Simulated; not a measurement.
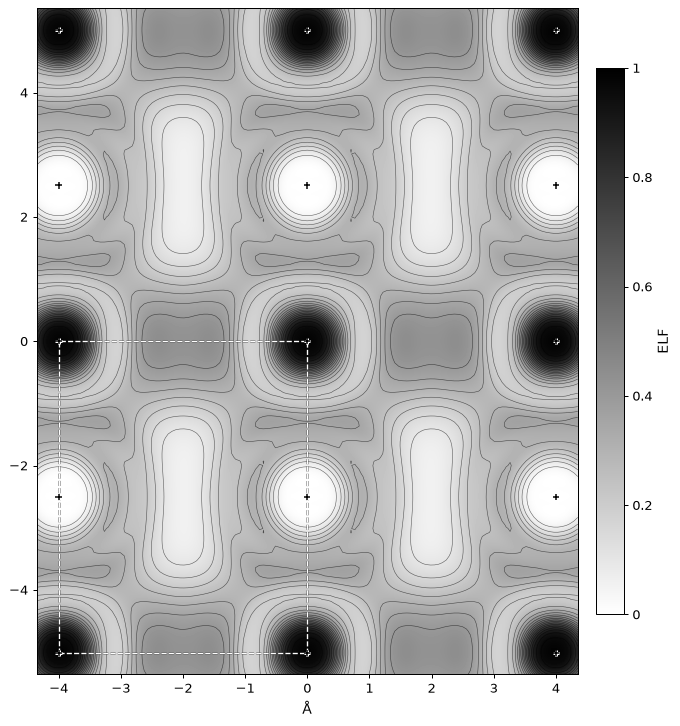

The ELF on a plane through atoms (crosses mark nuclei in the plane).

Computed with DFT PBEsol, scalar-relativistic, plane waves, PAW.

Candidates:
A. HfN, a = 4.50 Å, b = 4.50 Å, c = 4.50 Å, α = 90.00°, β = 90.00°, γ = 90.00°. Space group Fm-3m; a cell that goes back to a database of computed crystals (as listed there, or changed since), not necessarily the ambient phase.
B. FeCo₃, a = 3.42 Å, b = 3.42 Å, c = 3.42 Å, α = 90.00°, β = 90.00°, γ = 90.00°. Space group Pm-3m; a structure from a database of computed crystals, not necessarily the ambient phase; changed on purpose from its base cell (volume × 0.94); computed pressure about 15 GPa in this cell; spin-polarised.
C. CoSn, a = 5.01 Å, b = 5.01 Å, c = 4.00 Å, α = 90.00°, β = 90.00°, γ = 120.00°. Space group P6/mmm; a structure from a database of computed crystals, not necessarily the ambient phase; changed on purpose from its base cell (equal strain along all axes, cell held, atoms relaxed: -4.0 %); computed pressure about 24 GPa in this cell; computed without spin polarisation.

Q: Which system is this?

A: Candidate C: CoSn on the (11̄0) plane of the conventional cell, which holds Co and Sn.

Wall time of the runs: PBEsol single point (2 runs, 4 to 6 atoms), 25 to 47 s each; PBEsol cell relaxation (8 atoms), 37 s. They ran on one thread of AMD EPYC 7R13 (Zen 3) or Arm Neoverse V1. The times give a sense of scale, and aren't a controlled comparison. The hosts were shared with other jobs. The program was a development build.
